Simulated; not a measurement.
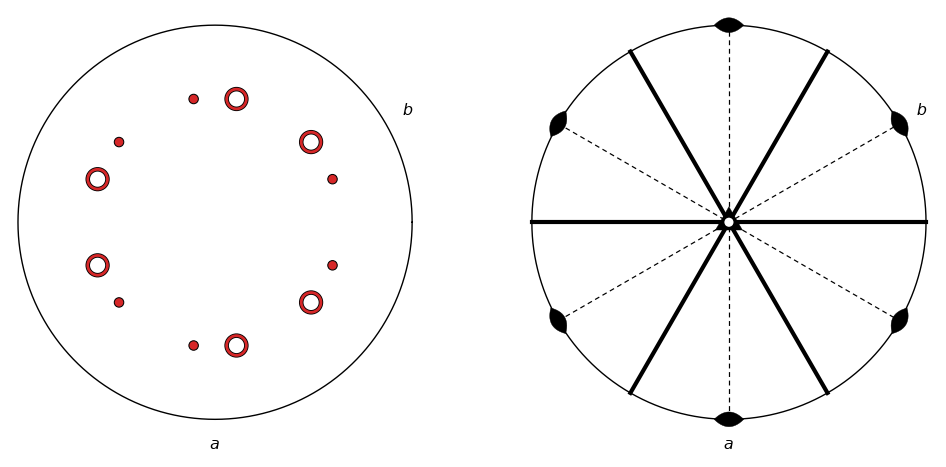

Stereographic projection: filled dots lie in the upper hemisphere, open rings in the lower; heavy lines are mirror planes (a heavy rim: a mirror in the plane of the page); lens, triangle, square and hexagon are 2-, 3-, 4- and 6-fold axes, a lens in an open square is −4, a triangle in an open hexagon −6; thin dashed diameters join the ends of axes that lie in the page; a small open circle marks inversion. The c axis points at the viewer. Left: one general form; right: the symmetry elements. Computed from the symmetry operations of a computed or model structure of composition WN2.

### Name the crystal class.

-3m (D3d), order 12, trigonal system: one threefold axis, three twofold axes, three mirror planes, an inversion centre.

### Can such a crystal be piezoelectric, pyroelectric or chiral?

It is centrosymmetric, so neither piezoelectric nor pyroelectric; it is not chiral.

Cost: the r2SCAN single point behind this (3 atoms in its input) was stopped at its time limit after 50 s of wall time on one thread (processor not recorded). The program was a development build.
